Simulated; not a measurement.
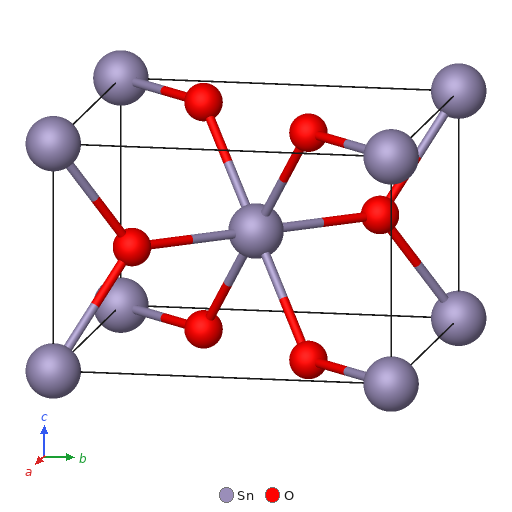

System: SnO₂, space group P4_2/mnm (No. 136). The picture shows the cell.

Starting cell:
```yaml
crystal:
  lattice:
    - [4.76022, 0.00000, 0.00000]
    - [0.00000, 4.76022, 0.00000]
    - [0.00000, 0.00000, 3.20057]
  atoms:
    - { symbol: Sn, position: [0.00000, 0.00000, 0.00000] }
    - { symbol: Sn, position: [0.50000, 0.50000, 0.50000] }
    - { symbol: O, position: [0.30589, 0.30589, 0.00000] }
    - { symbol: O, position: [0.19411, 0.80589, 0.50000] }
    - { symbol: O, position: [0.69411, 0.69411, 0.00000] }
    - { symbol: O, position: [0.80589, 0.19411, 0.50000] }
```

Calculation: one atom of a crystal moved over a plane, all else fixed, by plane-wave density functional theory with PAW datasets, free energies less that of the undisturbed cell. Level: r2SCAN, no spin polarisation.

- wave cutoff: 500 eV
- k mesh: 6×6×8
- occupations: Gaussian
- smearing width: 0.05 eV
- k shift: (0, 0, 0) (mesh steps)
- start: relaxed
- moved atom: 1
- direction 1: (1, 0, 0) (Cartesian unit vector)
- direction 2: (0, 0, 1) (Cartesian unit vector)

What does the calculation give for the map of the energy change over displacement d2 and displacement d1? The grid: displacement d2 −0.2, −0.1, 0, 0.1, 0.2 Å; displacement d1 −0.2, −0.1, 0, 0.1, 0.2 Å.

At the origin the energy is lower than all eight neighbouring grid points, so a minimum lies at or close to the given structure. The energy change is least, 0.0000 eV/cell, at displacement d2 of 0 Å and displacement d1 of 0 Å, and largest, 0.9446 eV/cell, at displacement d2 of −0.2 Å and displacement d1 of −0.2 Å (and at equivalent points).

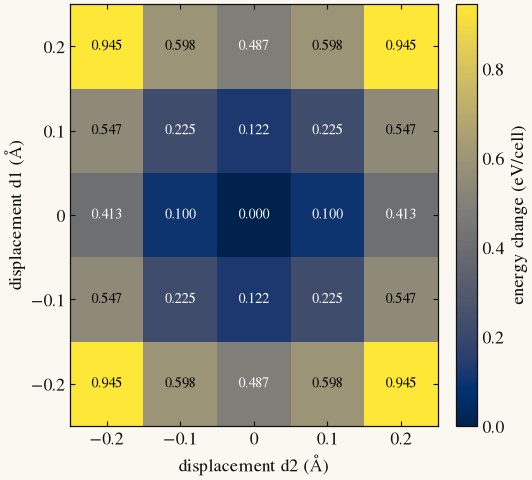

Run times: 9 of the runs behind this (r2SCAN single point; inputs of 6 atoms) took 7.9 to 38 s of wall time each (median 33 s), on 2 threads of Arm Neoverse V2. Launch command: `dft run input.yaml --threads 2 --pin off --max-ram 5120MiB --backend cpu --events-out ev --progress --plain --runs-dir out`. The hosts were shared, so the times are rough. The program was a development build.
